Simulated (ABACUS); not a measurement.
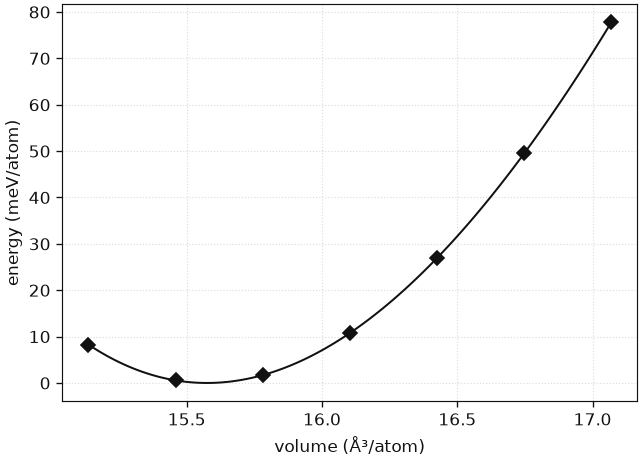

The plot gives the computed energy against volume for NbP, space group I4_1md (No. 109).

The given structure:
```cif
data_structure
_symmetry_space_group_name_H-M 'P 1'
_symmetry_Int_Tables_number 1
_cell_length_a 6.2096
_cell_length_b 6.2096
_cell_length_c 6.2096
_cell_angle_alpha 148.704
_cell_angle_beta 148.704
_cell_angle_gamma 44.848
_cell_volume 64.41
loop_
_atom_site_label
_atom_site_type_symbol
_atom_site_fract_x
_atom_site_fract_y
_atom_site_fract_z
_atom_site_occupancy
Nb1 Nb 0.24988 0.74988 0.50000 1
Nb2 Nb 0.49988 0.49988 0.00000 1
P1 P 0.83275 0.33275 0.50000 1
P2 P 0.08275 0.08275 0.00000 1
```

Method: DFT in plane waves or numerical atomic orbitals with pseudopotentials, no spin polarisation; energies at scaled volumes of the given cell, shape and fractions fixed, counted from the fit's minimum, third-order Birch-Murnaghan fit (ABACUS 3.10.1). Level: PBEsol.

```
         setting                                   value
          k mesh                                11×11×11
     occupations                             Fermi–Dirac
  smearing width                                 0.05 eV
      potentials  PseudoDojo NC SR 0.4.1 PBEsol standard
     wave cutoff                                 1116 eV
  density cutoff                                 4463 eV
program settings                                basis pw
```

From this curve and the settings, what does the calculation give for the pressure at the same points?

The pressure falls from 6.17 GPa at volume 15.14 Å³/atom to −15.41 GPa at 17.07 Å³/atom, and changes sign near 15.58 Å³/atom.

```csv
volume (Å³/atom),pressure (GPa)
15.14,6.17
15.46,1.52
15.78,-2.64
16.10,-6.37
16.43,-9.72
16.75,-12.72
17.07,-15.41
```

Limits of the calculation: the atomic fractions, and in a volume scan the shape, are frozen while scaling, which makes layered, chain and framework solids too stiff.

Timing: 8 timed runs behind this (PBEsol equation of state; inputs of 4 atoms) took 2.1 to 18 min of wall time each (median 2.6 min), on 4 MPI ranks of AMD EPYC 7R43 (Zen 3). Launch command: `OMP_NUM_THREADS=1 mpirun -np 4 abacus > log`. The hosts were shared with other jobs.
